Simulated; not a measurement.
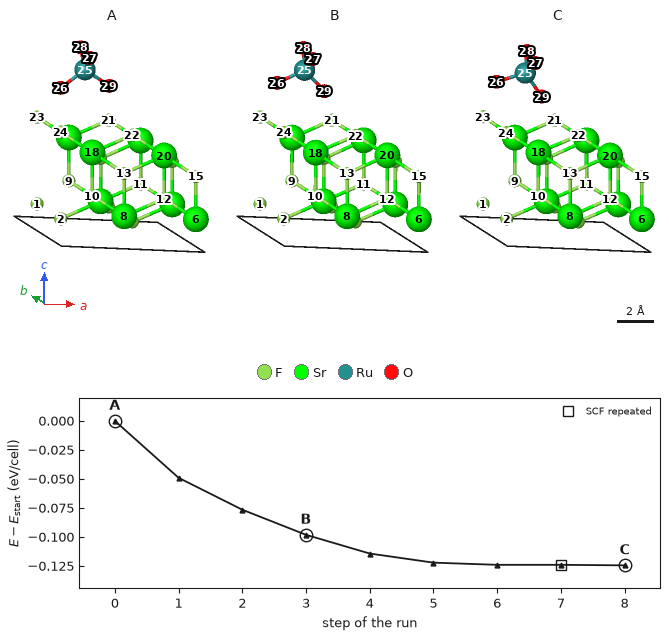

Frames of a constrained relaxation of a slab of composition Sr₈RuO₄F₁₆ (cut from the Fm-3m phase), marked on the history of the run. Style: ball-and-stick. Shown: the cell of the calculation, outlined in the plane, without the vacuum (origin shifted), slightly off an axis.

Case: 1 RuO4 a cell, flat, over a top F site. The slab is the (1 1 1) face of SrF2 with RuO4 on it. 12 atoms are held fixed.

Level of theory: DFT PBE+D3(BJ), scalar-relativistic, plane waves, PAW. Settings: plane-wave cutoff 420 eV; k-point mesh 2 × 2 × 1; occupations gaussian; smearing width 0.05 eV; no spin polarisation; dipole correction; atoms relaxed in a fixed cell; force threshold 0.04 eV/Å; at most 100 steps.

Q: What happens along the run?

A: An O atom moves most: 0.98 Å at 52° to the normal (−c side). Largest moves by element: O 0.98 Å, Ru 0.38 Å, F 0.04 Å, Sr 0.01 Å. The cell stays as it was. Among the contacts that change: F–Sr 2.516 → 2.493 Å, O–Ru 1.710 → 1.697 Å, F–Sr 2.525 → 2.538 Å, F–Sr 2.492 → 2.503 Å. After 7 accepted moves (8 points after the start) the energy has fallen by 0.124 eV per cell of the calculation. The largest force component goes from 0.54 to 0.017 eV/Å. 1 step only repeated the SCF at the same geometry. The run took 2 min on 4 threads of Arm Neoverse V2, with other jobs on the host, peak memory 3.7 GiB. From step 0 to 3: an O atom moves most (0.54 Å), energy −98.2 meV per cell of the calculation. From step 3 to 8: an O atom moves most (0.44 Å), energy −26.3 meV per cell of the calculation.

```
step  E − E(0), meV/atom  largest force component, eV/Å                         note
   0                0.00                         0.5424                             
   1               -1.69                         0.3809                             
   2               -2.64                         0.2231                             
   3               -3.38                         0.2109                             
   4               -3.94                         0.1599                             
   5               -4.21                         0.1610                             
   6               -4.28                         0.0222                             
   7               -4.28                         0.0224  same geometry, SCF repeated
   8               -4.29                         0.0168
```

Limits of the set-up: the periodic images lie only 8.2 Å apart, so the values are limited by the cell's size.
